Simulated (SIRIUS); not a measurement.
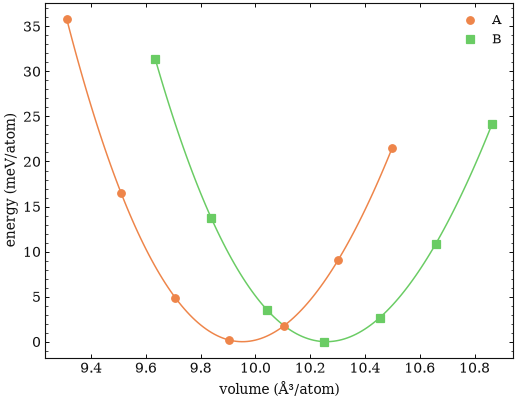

The figure compares two calculations of the energy against volume, each curve from its own zero. The first is for ZrB₂, space group P6/mmm (No. 191).

The cell holds 3 atoms.

Method: plane-wave DFT, no spin polarisation; energies at scaled volumes of the given cell, shape and fractions fixed, counted from the fit's minimum, third-order Birch-Murnaghan fit (SIRIUS 7.10.0). Level: PBE.

- k mesh: 5×5×4
- occupations: Fermi–Dirac
- smearing width: 0.05 eV
- potentials: sg15 pbe 1.2
- wave cutoff: 1054 eV
- density cutoff: 4214 eV

In the second, Zr is replaced by Hf on all its sites, which gives HfB₂ in the same structure. The second calculation uses wave cutoff 1102.061 eV.

Question: Which of A and B is the second calculation, and what did the change do?

Answer: A. The equilibrium volume falls from 10.26 to 9.95 Å³/atom (−3.0 %) and the bulk modulus rises from 238 to 250 GPa (+5.0 %).

For both, limits of the calculation: coarse k mesh; the atomic fractions, and in a volume scan the shape, are frozen while scaling, which makes layered, chain and framework solids too stiff.

V0 and the bulk modulus come from third-order Birch–Murnaghan fits.

Time and hardware: of two timed runs behind this (inputs of 3 atoms), the shorter took 1.8 min of wall time and the longer 3.4 min, on one thread of Arm Neoverse V1 or Arm Neoverse V2. The hosts were shared, so the times are rough.
